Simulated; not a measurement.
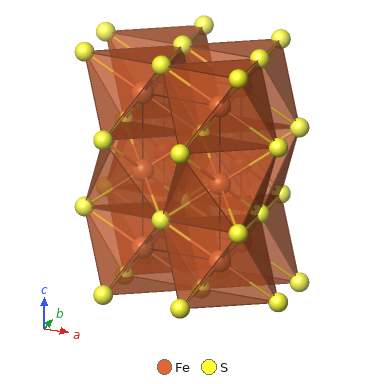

System: FeS, space group P6_3/mmc (No. 194). The picture shows the conventional cell.

Starting cell:
```
Fe S
1.0
     3.33029    0.00000    0.00000
    -1.66514    2.88412    0.00000
     0.00000    0.00000    5.09008
Fe S
2 2
Direct
  0.00000 0.00000 0.00000
  0.00000 0.00000 0.50000
  0.33333 0.66667 0.25000
  0.66667 0.33333 0.75000
```

One of the inputs:
```
crystal:
  lattice:
    - [3.3302897353, 0.0, 0.0]
    - [-1.6651448676, 2.8841155127, 0.0]
    - [0.0, 0.0, 5.0900811765]
  atoms:
    - { symbol: Fe, position: [0.0, 0.0, 0.0] }
    - { symbol: Fe, position: [0.0, 0.0, 0.5] }
    - { symbol: S, position: [0.3333333333, 0.6666666667, 0.25] }
    - { symbol: S, position: [0.6666666667, 0.3333333333, 0.75] }
basis:
  ecutwfc: 420
kpoints:
  mp_grid: { grid: [15, 15, 8] }
hamiltonian:
  xc: pbe
scf:
  occupations: { method: gaussian, width: 0.1 }
output:
  forces: true
  stress: true
  eigenvalues: true
  write_density: true
  write_potential: true
  elf: true
  volumetric_format: npy
relax:
  adjacent_minimum: "off"
  f_tol: 0.005
  max_steps: 80
  cell: { stress_tol: 0.05 }
```

Run as:
```bash
dft run input.yaml --threads 1 --pin off --max-ram 2560MiB --backend cpu --events-out ev --progress --plain --runs-dir out
```

Method: third-order Birch-Murnaghan fit to density functional energies at scaled volumes of the given relaxed cell, shape and atoms relaxed at each volume; energies count from the fitted minimum; plane waves with PAW datasets, Γ-centred k mesh. Level: PBE, no spin polarisation.

```
       setting     value
   wave cutoff    420 eV
        k mesh   15×15×8
   occupations  Gaussian
smearing width    0.1 eV
```

What does the calculation give for the energy above the minimum and pressure against volume? The volume takes the values 10.756, 11.122, 11.489, 11.856, 12.222, 12.589, 12.956, 13.445 Å³/atom.

A third-order Birch–Murnaghan fit gives V0 = 12.22 Å³/atom, B0 = 176 GPa and B′ = 4.8. The energy above the minimum is 123.0 meV/atom at volume 10.756 Å³/atom and 56.3 meV/atom at 13.445 Å³/atom; the lowest computed point is at volume 12.222 Å³/atom (0.0 meV/atom), and no other minimum shows. The pressure falls from 30.50 GPa at volume 10.756 Å³/atom to −13.32 GPa at 13.445 Å³/atom, and changes sign near 12.22 Å³/atom. The solid is metallic at every point.

```csv
volume (Å³/atom),energy above the minimum (meV/atom),pressure (GPa)
10.756,123.0,30.50
11.122,64.8,20.79
11.489,26.9,12.63
11.856,6.3,5.78
12.222,0.0,0.02
12.589,5.8,-4.83
12.956,21.9,-8.89
13.445,56.3,-13.32
```

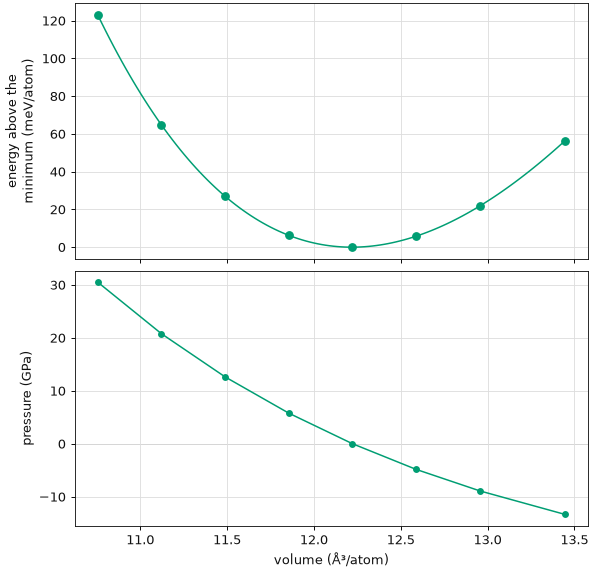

Note: no spin polarisation, a magnetic state may lie lower.

Wall-clock times with 4 atoms in the input, where recorded: PBE cell relaxation, 18 s; PBE fixed-volume relaxation (7 runs), 23 to 28 s each. They ran on one thread of Arm Neoverse V2. The times give a sense of scale, and aren't a controlled comparison. The hosts were shared, and the program was a development build.
